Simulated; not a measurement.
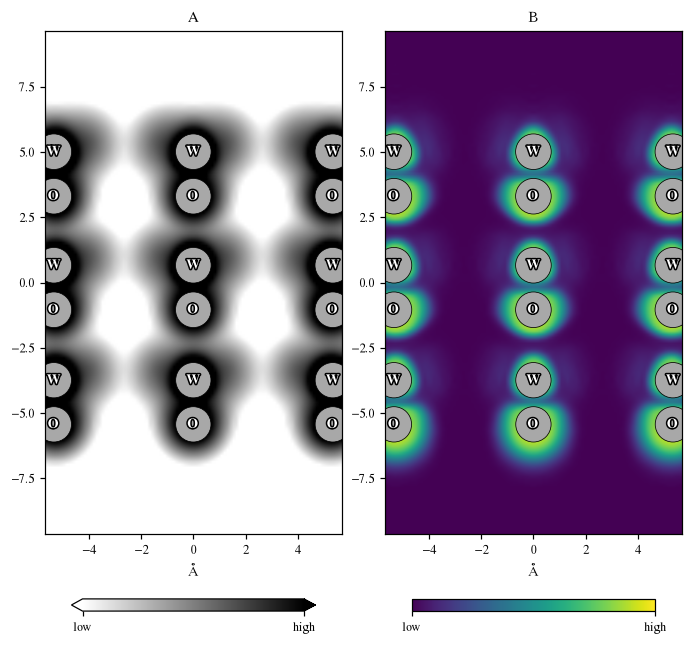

WO3 (slab): 2 fields on the (100) plane of the calculation cell, a cut from vacuum to vacuum, with unlabelled colour scales. Grey discs cover the atomic cores.

The SCF solution may not be the lowest one.

The calculation used DFT PBE, scalar-relativistic, plane waves, PAW.

The calculation's input:

```
crystal:
  lattice:
    - [5.34298002, 0.0, 0.0]
    - [0.0, 5.34298002, 0.0]
    - [0.0, 0.0, 25.3320226339]
  atoms:
    - { symbol: O, position: [0.5, 0.0, 0.2960679496] }
    - { symbol: O, position: [0.0, 0.5, 0.2976450709] }
    - { symbol: W, position: [0.5, 0.0, 0.3652182449] }
    - { symbol: O, position: [0.75, 0.25, 0.3760960561] }
    - { symbol: O, position: [0.25, 0.25, 0.3760960561] }
    - { symbol: O, position: [0.25, 0.75, 0.3760960561] }
    - { symbol: O, position: [0.75, 0.75, 0.3760960561] }
    - { symbol: W, position: [0.0, 0.5, 0.3869738672] }
    - { symbol: O, position: [0.5, 0.0, 0.4545470412] }
    - { symbol: O, position: [0.0, 0.5, 0.4561241625] }
    - { symbol: W, position: [0.5, 0.0, 0.5236973366] }
    - { symbol: O, position: [0.75, 0.25, 0.5345751477] }
    - { symbol: O, position: [0.25, 0.25, 0.5345751477] }
    - { symbol: O, position: [0.25, 0.75, 0.5345751477] }
    - { symbol: O, position: [0.75, 0.75, 0.5345751477] }
    - { symbol: W, position: [0.0, 0.5, 0.5454529588] }
    - { symbol: O, position: [0.5, 0.0, 0.6130261328] }
    - { symbol: O, position: [0.0, 0.5, 0.6146032542] }
    - { symbol: W, position: [0.5, 0.0, 0.6821764282] }
    - { symbol: O, position: [0.75, 0.25, 0.6930542393] }
    - { symbol: O, position: [0.25, 0.25, 0.6930542393] }
    - { symbol: O, position: [0.25, 0.75, 0.6930542393] }
    - { symbol: O, position: [0.75, 0.75, 0.6930542393] }
    - { symbol: W, position: [0.0, 0.5, 0.7039320504] }
basis:
  ecutwfc: 420
kpoints:
  mp_grid: { grid: [5, 5, 1] }
hamiltonian:
  xc: pbe
scf:
  occupations: { method: gaussian, width: 0.05 }
output:
  forces: true
  eigenvalues: true
  write_density: true
  write_potential: true
  elf: true
  volumetric_format: npy
relax:
  adjacent_minimum: "off"
  f_tol: 0.02
  max_steps: 60
efield:
  axis: 3
  dipole_correction: true
  ramp_width: 0.04
```

Command:

```sh
dft run input.yaml --threads 4 --pin off --max-ram 9216MiB --backend cpu --events-out ev --progress --plain --runs-dir out
```

The fields are those of the run's last geometry, not of the input's.

### Which field does each panel show? The fields are: electron localisation function and valence pseudo-density.

Panel A: valence pseudo-density. Panel B: electron localisation function. From the grid: W–O (1.69 Å): ρ at the midpoint is about 2 e/Å³; the ELF peaks at about 0.75 in the valence shell of O, 0.5 Å from its nucleus, and is about 0.40 at the midpoint.

Run time: a run of the PBE relaxation behind this (24 atoms in its input) took 9.1 min on 4 threads of Arm Neoverse V1, with a peak memory of 2.4 GiB. The host was shared, so the time is rough. The program was a development build.
